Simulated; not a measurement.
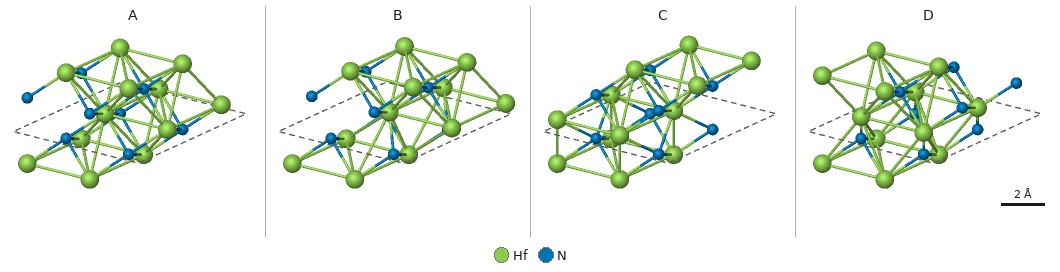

Frames of a one-coordinate scan of solid Hf$_{3}$N$_{2}$ (R-3m). The picture is a ball-and-stick view of the layers on both sides of the dashed plane, seen obliquely from above.

Level of theory: DFT PBEsol, scalar-relativistic, plane waves, PAW. Set-up: plane-wave cutoff 420 eV; k-point mesh 17 × 17 × 2; occupations gaussian; smearing width 0.15 eV; no spin polarisation. Energies (free energies at the smearing named) are counted from the relaxed crystal.

**Which coordinate changes from frame to frame?**

The crystal above a cut along the (0 0 1) plane of the conventional cell (between a plane of N below and one of Hf above, 1.28 Å apart) is slid rigidly by fractions of an in-plane lattice vector 5.53 Å long (a generalised stacking fault). In the frames the slip is 0.00 (A), 0.167 (B), 0.333 (C), 0.667 (D). One cut stands in each cell, which starts 23.1 Å high; nothing is relaxed, and the dashed outline marks the cut. Their energies are 0 mJ/m², 2898 mJ/m², 3012 mJ/m², 31390 mJ/m².

Cost: 5 of the runs behind this (PBEsol single point; inputs of 15 atoms) needed 23 s to 3.2 min of wall time each (median 2 min), on 2 threads of AMD EPYC 9R45 (Zen 5). The hosts were shared, and the program was a development build.
